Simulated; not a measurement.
## TiAl3: geometry relaxation (part 1 of 2)

The run: geometry relaxation of TiAl3 (I4/mmm, 4 atoms in the cell). Method and program: DFT PBE, scalar-relativistic, plane waves, PAW, no spin polarisation.

The structure derives from a Materials Project entry.

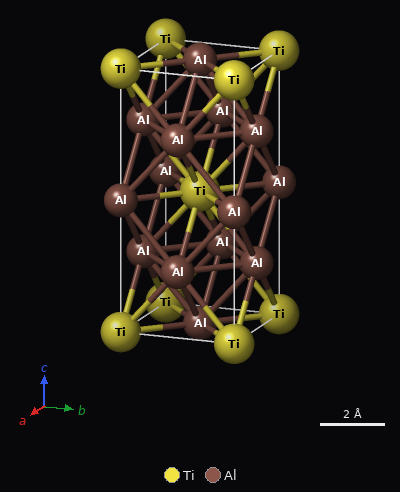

**Figure 1.** The structure as given in the input (ball-and-stick view of the cell 2 times as large as that of the calculation, set on its symmetry axes, seen slightly off an axis). An atom can appear more than once, as a periodic image. Near neighbours in the periodic cell (some may lie outside the picture): Ti has 12 Al at 2.70 to 2.87 Å; Al has 8 Al at 2.70 to 2.87 Å and 4 Ti at 2.70 to 2.87 Å.

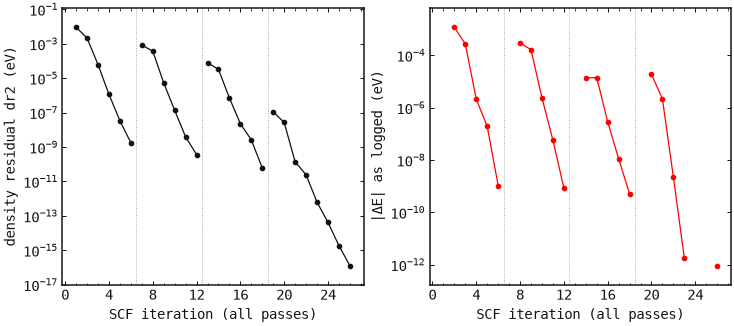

**Figure 2.** Convergence of the self-consistent field: density residual dr2 and size of the energy change against the SCF iteration. The dotted lines part the SCF passes of the relaxation: geometry steps, rejected trials and re-solves on a re-selected basis. The passes take 6, 6, 6 and 8 iterations.

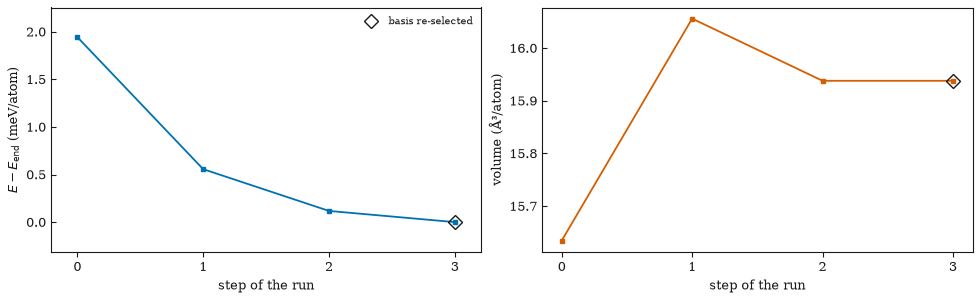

**Figure 3.** Progress of the relaxation, step by step (the first geometry is step 0 here and step 1 in the log).

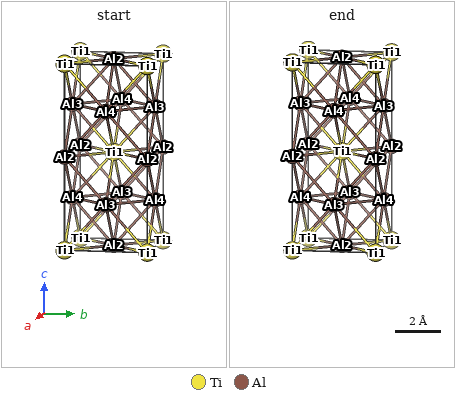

**Figure 4.** Before (left) and after (right) the relaxation, at one scale (ball-and-stick view of the cell 2 times as large as that of the calculation, set on its symmetry axes, seen slightly off an axis). The energy falls by 1.8 meV per atom in 2 geometry steps. All forces vanish by symmetry, so only the cell relaxes. The pressure goes from 2.10 to −0.01 GPa. The atoms keep their places relative to the cell (all moves are under 0.005 Å). Cell: a = b 3.822 → 3.845 Å (+0.6 %), c 8.561 → 8.623 Å (+0.7 %). Volume +1.9 %. Distances before and after: Al2–Al3 2.869 → 2.889 Å, Ti1–Al3 2.869 → 2.889 Å, Al3–Al4 2.703 → 2.719 Å, Ti1–Al2 2.703 → 2.719 Å. The space group stays I4/mmm (No. 139). A last SCF at the same geometry on a re-selected plane-wave basis shifts the energy by −0.1 meV per atom. (Atoms are counted from 1 in the order of the input.)

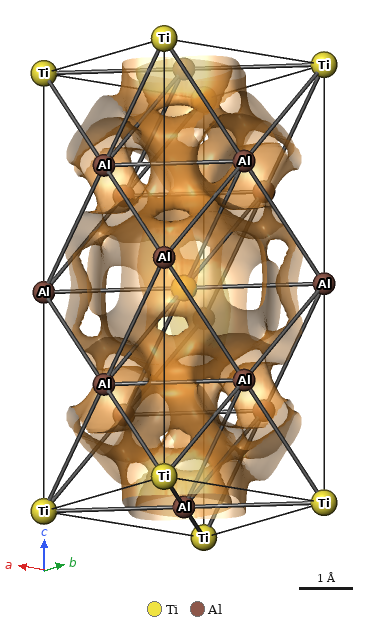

**Figure 5.** Isosurface of the ELF at 0.6 (orange), seen at an oblique angle. Core shells and regions of very low density are left out. Sticks mark near contacts. The outline is the cell set on symmetry axes. Values along some short contacts: Ti–Al (2.72 Å): the ELF is about 0.35 at the midpoint, which marks nearly free electrons, as in a simple metal. Al–Al (2.72 Å): the ELF peaks at about 0.70 between the atoms. The fields are those of the smooth PAW valence density.

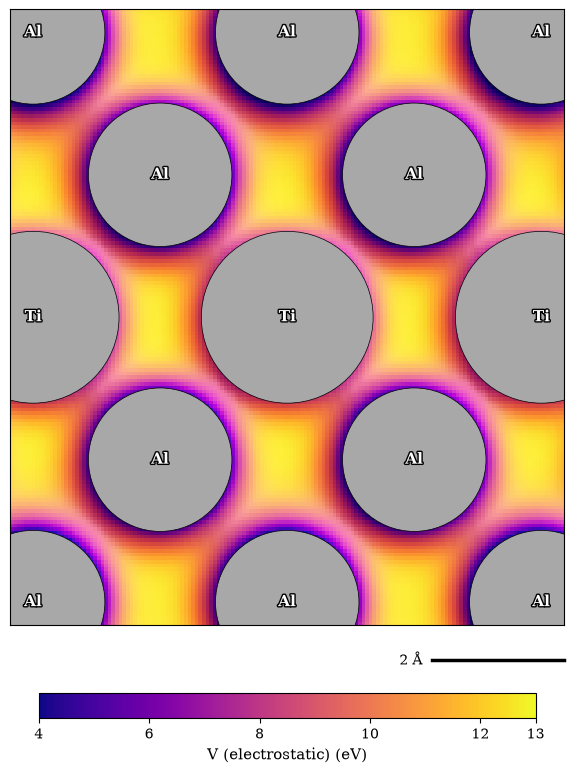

**Figure 6.** Electrostatic potential (local pseudopotential plus Hartree) felt by an electron on the (100) plane of the conventional cell. Grey discs, where drawn, cover atomic cores. Outside the cores the potential energy rises away from the atoms and is highest about 1.9 Å from the nearest atoms; outside the discs it spans about 8 eV, and its zero is arbitrary.

The input that produced these results follows, with the program's output.

## Input file
```yaml
crystal:
  lattice:
    - [-1.9111067713, 1.9111067713, 4.2806687947]
    - [1.9111067713, -1.9111067713, 4.2806687947]
    - [1.9111067713, 1.9111067713, -4.2806687947]
  atoms:
    - { symbol: Ti, position: [0.0, 0.0, 0.0] }
    - { symbol: Al, position: [0.5, 0.5, 0.0] }
    - { symbol: Al, position: [0.75, 0.25, 0.5] }
    - { symbol: Al, position: [0.25, 0.75, 0.5] }
basis:
  ecutwfc: 420
kpoints:
  mp_grid: { grid: [16, 16, 16] }
hamiltonian:
  xc: pbe
scf:
  occupations: { method: gaussian, width: 0.1 }
output:
  forces: true
  stress: true
  eigenvalues: true
  write_density: true
  write_potential: true
  elf: true
  volumetric_format: npy
relax:
  adjacent_minimum: "off"
  f_tol: 0.005
  max_steps: 80
  cell: { stress_tol: 0.05 }
```

Launched with:
```bash
dft run input.yaml --threads 1 --pin off --max-ram 2560MiB --backend cpu --events-out ev --progress --plain --runs-dir out
```

## Log
```
Engine: dft, x86_64-unknown-linux-gnu
Pseudopotentials: kind: paw
Pseudopotential: Ti, paw, valence charge 12, recommended cutoff 420 eV (normal), Ti.paw
Pseudopotential: Al, paw, valence charge 3, recommended cutoff 420 eV (normal), Al.paw
Functional definition: PBE
  parameter kappa = 0.804
  parameter beta = 0.06672455060314922
  exchange = pbe_x(kappa = kappa, mu = beta*pi^2/3)
  correlation = pbe_c(beta = beta)
Crystal: 4 atoms, lattice volume = 62.538 Å³
Basis set: ecut = 420 eV, 1203 PW (Γ), exchange–correlation on 72×72×72 points (8 copies of the dense FFT grid, shifted against one another)
Bands: 15, of which v1, the nominal top of the filled ones, is band 11 counted from 1 (10 counted from 0)
Symmetry: 16 space group operations
Space group: I4/mmm (ITA 139), of the structure as read, at distance tolerance 4.0e-5 Å
k-points: 349 of 4096
Non-local potential: Ti, projectors of the file, l = 0: 3, l = 1: 2, l = 2: 3, l = 3: 1
Non-local potential: Al, projectors of the file, l = 0: 2, l = 1: 2, l = 2: 1
PAW form: soft (Blöchl's): semilocal exchange-correlation on the pseudo side does not see the compensation charge
PAW one-centre angular grid: Ti, 590 points (default); XC on 64 Gauss nodes
PAW one-centre angular grid: Al, 110 points (default); XC on 64 Gauss nodes
Initial density: superposition of atomic densities (neutral atoms: chi_scale 0, normalization atom), corrected by the library's trained network
Initial wavefunctions: pseudopotential atomic-orbital guess
Functional: x = pbe(κ = 0.804, μ = 0.2195149727645171), c = pbe(β = 0.06672455060314922)
SCF iter   1: F=—  HF=-4113.759594 eV  |F-HF|=—  |Δ(HF+E_count)|=         —  Δρ=3.19e-3  dr2=9.19e-3  ethr=1.77e-3  ⟨swp⟩=5.4  Hψ=30141  notcnv=0
preconditioner: auto → Kerker (q_TF=auto, 2.275 Å⁻¹)  [metal: Δε(μ)=0.010 eV  Ē_g=5.565 eV  σ=0.100 eV  W_gap=0.06  n_scr=10 (ndim 8)  ℏωp=16.9 eV  f_vac=0.000  D(μ)=1.71/eV (n_scr^D=10)]
SCF iter   2: F=—  HF=-4113.758405 eV  |F-HF|=—  |Δ(HF+E_count)|=   1.19e-3  Δρ=1.57e-3  dr2=2.14e-3  ethr=4.38e-5  ⟨swp⟩=1.0  Hψ=8027  notcnv=0
SCF iter   3: F=—  HF=-4113.758133 eV  |F-HF|=—  |Δ(HF+E_count)|=   2.72e-4  Δρ=2.96e-4  dr2=6.16e-5  ethr=1.02e-5  ⟨swp⟩=2.0  Hψ=6125  notcnv=0
SCF iter   4: F=—  HF=-4113.758135 eV  |F-HF|=—  |Δ(HF+E_count)|=   2.13e-6  Δρ=3.85e-5  dr2=1.16e-6  ethr=2.93e-7  ⟨swp⟩=2.5  Hψ=7319  notcnv=0
iter 5 did not close the SCF: its close was put off for the readings that it lacked (scf_convergence_deferred on its scf_iter line)
SCF iter   5: F=-4113.758135 eV  HF=-4113.758135 eV  |F-HF|=4.85e-9  |Δ(HF+E_count)|=   1.92e-7  Δρ=8.46e-6  dr2=3.36e-8  ethr=5.50e-9  ⟨swp⟩=2.4  Hψ=7449  notcnv=0
SCF iter   6: F=-4113.758135 eV  HF=-4113.758135 eV  |F-HF|=8.64e-10  |Δ(HF+E_count)|=   1.06e-9  Δρ=1.55e-6  dr2=1.78e-9  ethr=1.60e-10  ⟨swp⟩=5.4  Hψ=26865  notcnv=0
SCF 1 converged in 6 iterations: F = -4113.758135 eV  dr2 = 1.78e-9
  greatest PAW one-centre occupation: 0.999 electrons in one spin orbital (limit 2), on the Ti atom at site 0 (counted from 0), in its partial waves of l = 0
relax step   1: F+E_penalty+E_count = -4113.75813487 eV  Δ(F+E_penalty+E_count) = +0.000e0 eV  max|allowed force component| = 1.128e-17 eV/Å  Δτ_max = 0.0000 Å  P = +2.096 GPa  Ω = 62.538 Å³  (6 SCF iters, dr2 threshold 1.00e-7 eV, accepted)
Crystal: 4 atoms, lattice volume = 64.224 Å³
Basis set: ecut = 420 eV, 1299 PW (Γ), exchange–correlation on 72×72×72 points (8 copies of the dense FFT grid, shifted against one another)
Initial density: handed on by an earlier stage of this run
Initial wavefunctions: those handed on with the density
iter 1 solved again at ethr=4.69e-6 eV; its pass at ethr=3.10e-3 eV (dr2=9.85e-4 eV) is discarded
SCF iter   1: F=—  HF=-4113.764151 eV  |F-HF|=—  |Δ(HF+E_count)|=         —  Δρ=8.73e-4  dr2=8.43e-4  ethr=4.69e-6  ⟨swp⟩=1.8  Hψ=33027  notcnv=0
preconditioner: auto → Kerker (q_TF=auto, 2.265 Å⁻¹)  [metal: Δε(μ)=0.009 eV  Ē_g=5.440 eV  σ=0.100 eV  W_gap=0.05  n_scr=10 (ndim 8)  ℏωp=16.7 eV  f_vac=0.000  D(μ)=1.74/eV (n_scr^D=10)]
SCF iter   2: F=—  HF=-4113.763851 eV  |F-HF|=—  |Δ(HF+E_count)|=   3.00e-4  Δρ=5.74e-4  dr2=3.74e-4  ethr=4.01e-6  ⟨swp⟩=1.0  Hψ=5235  notcnv=0
SCF iter   3: F=—  HF=-4113.763685 eV  |F-HF|=—  |Δ(HF+E_count)|=   1.65e-4  Δρ=8.64e-5  dr2=5.35e-6  ethr=1.78e-6  ⟨swp⟩=2.3  Hψ=7426  notcnv=0
iter 4 did not close the SCF: its close was put off for the readings that it lacked (scf_convergence_deferred on its scf_iter line)
SCF iter   4: F=-4113.763683 eV  HF=-4113.763683 eV  |F-HF|=7.24e-8  |Δ(HF+E_count)|=   2.38e-6  Δρ=1.50e-5  dr2=1.36e-7  ethr=2.55e-8  ⟨swp⟩=2.4  Hψ=8023  notcnv=0
iter 5 did not close the SCF: its close was put off for the readings that it lacked (scf_convergence_deferred on its scf_iter line)
SCF iter   5: F=-4113.763683 eV  HF=-4113.763683 eV  |F-HF|=2.70e-9  |Δ(HF+E_count)|=   5.73e-8  Δρ=2.39e-6  dr2=3.91e-9  ethr=6.48e-10  ⟨swp⟩=2.2  Hψ=7802  notcnv=0
SCF iter   6: F=-4113.763683 eV  HF=-4113.763683 eV  |F-HF|=3.09e-10  |Δ(HF+E_count)|=  8.48e-10  Δρ=8.13e-7  dr2=3.64e-10  ethr=1.86e-11  ⟨swp⟩=3.7  Hψ=23682  notcnv=0
SCF 2 converged in 6 iterations: F = -4113.763683 eV  dr2 = 3.64e-10
relax step   2: F+E_penalty+E_count = -4113.76368299 eV  Δ(F+E_penalty+E_count) = -5.548e-3 eV  max|allowed force component| = 6.939e-18 eV/Å  Δτ_max = 0.0000 Å  P = -0.781 GPa  Ω = 64.224 Å³  energy of the carried Pulay correction = -5.918e-4 eV  (6 SCF iters, dr2 threshold 4.00e-7 eV, accepted)
Crystal: 4 atoms, lattice volume = 63.751 Å³
iter 1 solved again at ethr=3.17e-7 eV; its pass at ethr=3.10e-3 eV (dr2=6.65e-5 eV) is discarded
```

Time and hardware: a run of the PBE cell relaxation behind this (4 atoms in its input) took 82 s of wall time on one thread of Arm Neoverse V2. The host was shared, and the program was a development build.
